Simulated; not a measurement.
Input

```
crystal:
  lattice:
    - [3.45531163, 0.0, 0.0]
    - [-1.727655815, 2.9923876496, 0.0]
    - [0.0, 0.0, 5.2994417023]
  atoms:
    - { symbol: Zr, position: [0.0, 0.0, 0.0] }
    - { symbol: S, position: [0.6666666667, 0.3333333333, 0.7290504497] }
    - { symbol: S, position: [0.3333333333, 0.6666666667, 0.2709495503] }
basis:
  ecutwfc: 420
kpoints:
  mp_grid: { grid: [12, 12, 8] }
hamiltonian:
  xc: pbesol
scf:
  occupations: { method: gaussian, width: 0.01 }
output:
  forces: true
  stress: true
  eigenvalues: true
  write_density: true
  write_potential: true
  elf: true
  volumetric_format: npy
relax:
  adjacent_minimum: "off"
  f_tol: 0.008
  max_steps: 50
  cell: { stress_tol: 0.08, p_target: 10.0 }
```

Run with:

```sh
dft run input.yaml --threads 1 --pin off --max-ram 2560MiB --backend cpu --events-out ev --progress --plain --runs-dir out
```

Below, planes, directions and counts refer to the conventional cell (a = 3.48 Å, b = 3.48 Å, c = 5.29 Å, α = 90.00°, β = 90.00°, γ = 120.00°).

The fields are those of the run's last geometry, not of the input's.

Space group P-3m1; a cell that goes back to a database of computed crystals (as listed there, or changed since), not necessarily the ambient phase; computed pressure about 10 GPa in this cell.

The calculation used an electronic-structure code, DFT PBEsol, scalar-relativistic, plane waves, PAW.

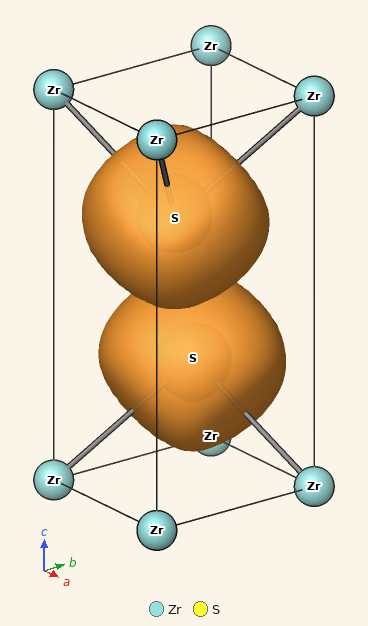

ZrS$_{2}$. Isosurface of the ELF at 0.65 (orange), seen slightly off an axis. Only the valence region is drawn (cores and ρ < 0.01 e/Å³ removed). Sticks mark near contacts.

Core electrons are frozen (PAW), and the valence fields are smoothed inside the atomic spheres.

**Where are the electrons localised?**

At this value the surface marks out two regions wrapped around S (the valence shell of each), counted in one cell of 3 atoms. Any copies at cell faces, edges or corners count once. Profiles from the grid: Zr–S (2.50 Å): the ELF peaks at about 0.85 in the valence shell of S, 0.8 Å from its nucleus, and is about 0.35 at the midpoint.

The run behind this (3 atoms in its input) took 23 s of wall time on one thread of Intel Xeon 6975P-C (Granite Rapids), with a peak memory of 0.47 GiB. The host was shared with other jobs. The program was a development build.
